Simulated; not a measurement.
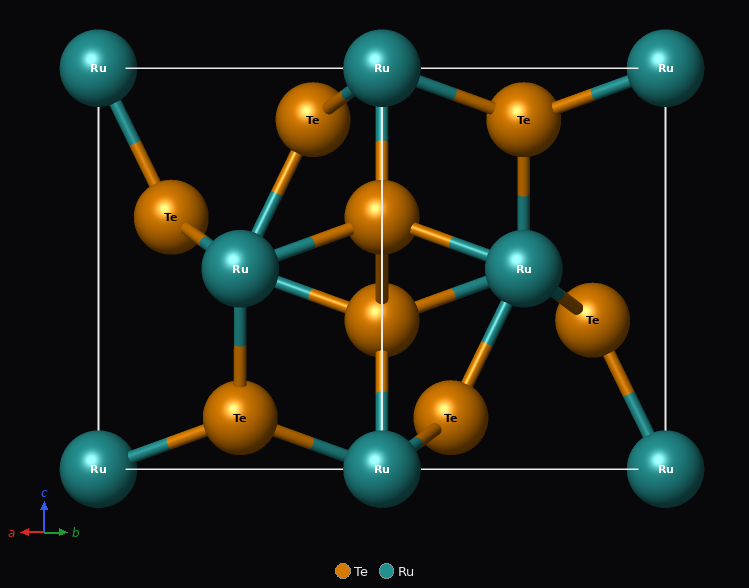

View along [110], drawn as a ball-and-stick model. The lines enclose the conventional unit cell; boundary atoms appear with their images.

Cell parameters: a = 6.195 Å, b = 6.195 Å, c = 6.195 Å, α = 90.00°, β = 90.00°, γ = 90.00°.

Sticks mark Ru–Te up to 3.23 Å, Te–Te up to 3.20 Å (cut-off distances).

The composition is Te2Ru.

What is the coordination of Te?

Answer. Each Te has three Ru and one Te in a distorted tetrahedral arrangement (about 2.6 Å to Ru, 2.8 Å to Te).

What is the topology of the bonding, in broad terms?

Answer. The bonds build a three-dimensional framework.

The cell started as a structure based on an entry of the Crystallography Open Database. The cell was then strained or its atoms displaced on purpose. The atoms were relaxed in a fixed cell with DFT PBE, scalar-relativistic, plane waves, PAW.

At this level of theory the cell isn't at rest (compressed, at 20 GPa), so its distances can differ from those at equilibrium, the more so the softer the solid.

Time and hardware: the PBE relaxation behind this (12 atoms in its input) took 73 s of wall time on 2 threads of Arm Neoverse V1. The command was `dft run input.yaml --threads 2 --pin off --max-ram 5120MiB --backend cpu --events-out ev --progress --plain --runs-dir out`. The host was shared, and the program was a development build.
